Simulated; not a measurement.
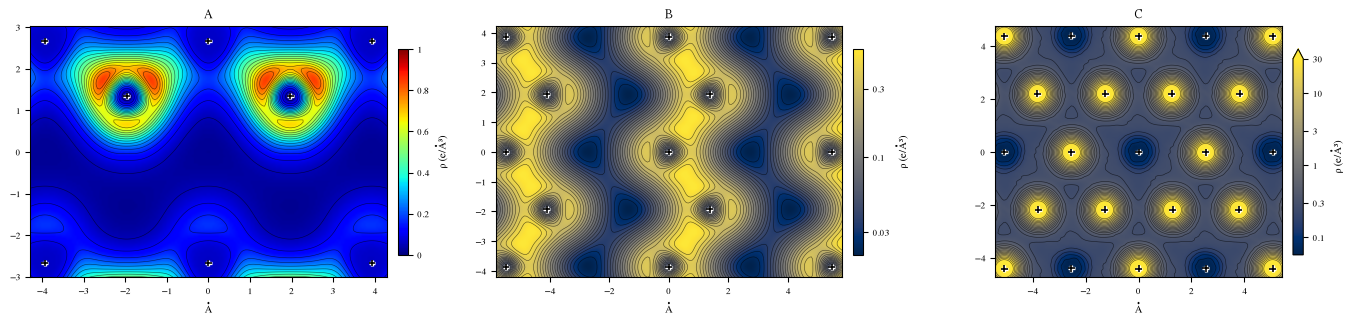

The valence charge density (pseudo) of 3 systems, each on a plane through atoms (crosses mark nuclei in the plane).

These are results of an electronic-structure code, DFT PBE, scalar-relativistic, plane waves, PAW, not measurements.

System 1: AlNi₃, the (001) plane of the conventional cell. Space group P6₃/mmc; a cell that goes back to a database of computed crystals (as listed there, or changed since), not necessarily the ambient phase; spin-polarised.

System 2: AlGaP₂, the (010) plane of the conventional cell. Space group P-4m2; a structure from a database of computed crystals, not necessarily the ambient phase; changed on purpose from its base cell (uniaxial strain along c, a, b and atoms relaxed: -3.0 %).

System 3: Si, the (110) plane of the conventional cell. Space group Fd-3m; a cell that goes back to a database of computed crystals (as listed there, or changed since), not necessarily the ambient phase.

```cif
data_structure
_symmetry_space_group_name_H-M 'P 1'
_symmetry_Int_Tables_number 1
_cell_length_a 5.4701
_cell_length_b 5.4701
_cell_length_c 5.4701
_cell_angle_alpha 90.000
_cell_angle_beta 90.000
_cell_angle_gamma 90.000
_cell_volume 163.68
loop_
_atom_site_label
_atom_site_type_symbol
_atom_site_fract_x
_atom_site_fract_y
_atom_site_fract_z
_atom_site_occupancy
Si1 Si 0.25000 0.25000 0.25000 1
Si2 Si 0.75000 0.75000 0.25000 1
Si3 Si 0.75000 0.25000 0.75000 1
Si4 Si 0.25000 0.75000 0.75000 1
Si5 Si 0.00000 0.00000 0.00000 1
Si6 Si 0.50000 0.50000 0.00000 1
Si7 Si 0.50000 0.00000 0.50000 1
Si8 Si 0.00000 0.50000 0.50000 1
```

**Match each panel to its system.**

Panel A is system 2, AlGaP₂: the plane holds Al and P. Al–P (2.37 Å): ρ is about 0.52 e/Å³ halfway. Panel B is system 3, Si: the plane holds Si. Si–Si (2.37 Å): ρ at the midpoint is about 0.56 e/Å³. Panel C is system 1, AlNi₃: the plane holds Al and Ni. Ni–Ni (2.50 Å): ρ at the midpoint is about 0.33 e/Å³.

Wall-clock times: PBE cell relaxation (2 runs, 2 to 4 atoms), 2.1 to 54 s each on 1 to 4 threads; PBE single point (8 atoms), 63 s on 2 threads. They ran on Arm Neoverse N1 or Intel Xeon Platinum 8259CL (Skylake/Cascade Lake). Launch command of the longest: `dft run input.yaml --threads 2 --pin off --max-ram 5120MiB --backend cpu --events-out ev --progress --plain --runs-dir out`. The times give a sense of scale, and aren't a controlled comparison. The hosts were shared, so the times are rough. The program was a development build.
